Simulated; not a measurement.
Consider V$_{2}$N$_{3}$.

The calculation's input:

```
crystal:
  lattice:
    - [2.8061402315, 0.0, 0.0]
    - [-1.4030701158, 2.430188727, 0.0]
    - [0.0, 0.0, 6.2179631061]
  atoms:
    - { symbol: V, position: [0.6666666667, 0.3333333333, 0.2990993926], spin: 0.42 }
    - { symbol: V, position: [0.3333333333, 0.6666666667, 0.7009006074], spin: 0.42 }
    - { symbol: "N", position: [0.0, 0.0, 0.5] }
    - { symbol: "N", position: [0.0, 0.0, 0.1078822975] }
    - { symbol: "N", position: [0.0, 0.0, 0.8921177025] }
basis:
  ecutwfc: 500
kpoints:
  mp_grid: { grid: [24, 24, 10] }
hamiltonian:
  xc: r2scan
scf:
  occupations: { method: gaussian, width: 0.15 }
output:
  forces: true
  stress: true
  eigenvalues: true
  populations: true
  write_density: true
  write_potential: true
  elf: true
  volumetric_format: npy
magnetization:
  spin_polarized: true
```

Command:

```sh
dft run input.yaml --threads 1 --pin off --max-ram 2560MiB --backend cpu --events-out ev --progress --plain --runs-dir out
```

Below, planes, directions and counts refer to the conventional cell (a = 2.81 Å, b = 2.81 Å, c = 6.22 Å, α = 90.00°, β = 90.00°, γ = 120.00°).

Space group P-3m1; a cell that goes back to a database of computed crystals (as listed there, or changed since), not necessarily the ambient phase; spin-polarised.

Theory: DFT r2SCAN, scalar-relativistic, plane waves, PAW.

**Predict the valence pseudo-density, electron localisation function and spin density between the atoms.**

N–N (1.34 Å): ρ is about 2.5 e/Å³ halfway; the ELF peaks at about 0.85 between the atoms.
V–N (2.01 Å): ρ is about 0.7 e/Å³ halfway; the ELF peaks at about 0.85 in the valence shell of N, 0.7 Å from its nucleus, and is about 0.30 at the midpoint; no localised pair shows between them.
The largest spin moments sit on V: +0.4 μB (×2) in one cell of 5 atoms: parallel main moments (a ferromagnetic arrangement) in this solution. The cell of the calculation (5 atoms) carries 0.9 μB of net spin moment.

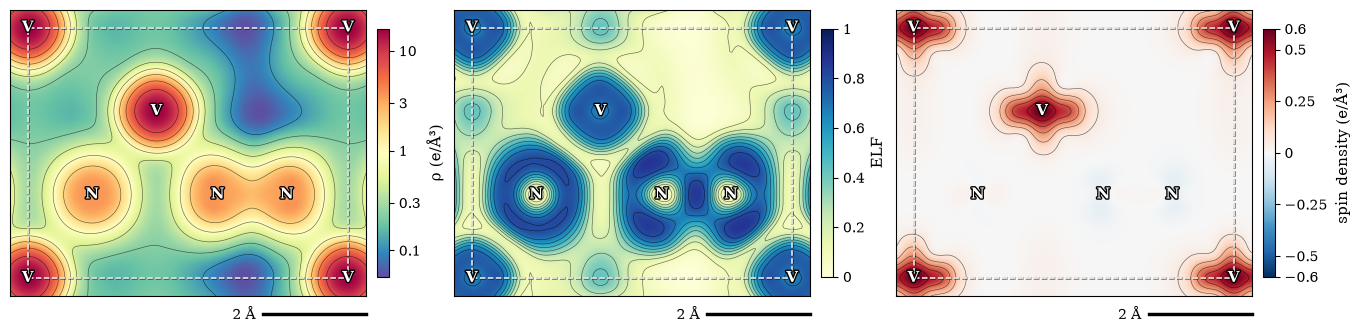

Computed valence pseudo-density, electron localisation function and spin density on the (110) plane of the conventional cell, in this order. 

In a PAW calculation such maps are meaningful between the atoms, not at the nuclei.

Cost: the r2SCAN single point behind this (5 atoms in its input) needed 3.2 min (wall time) on one thread of Intel Xeon Platinum 8488C (Sapphire Rapids), with a peak memory of 1.4 GiB. The host was shared with other jobs. The program was a development build.
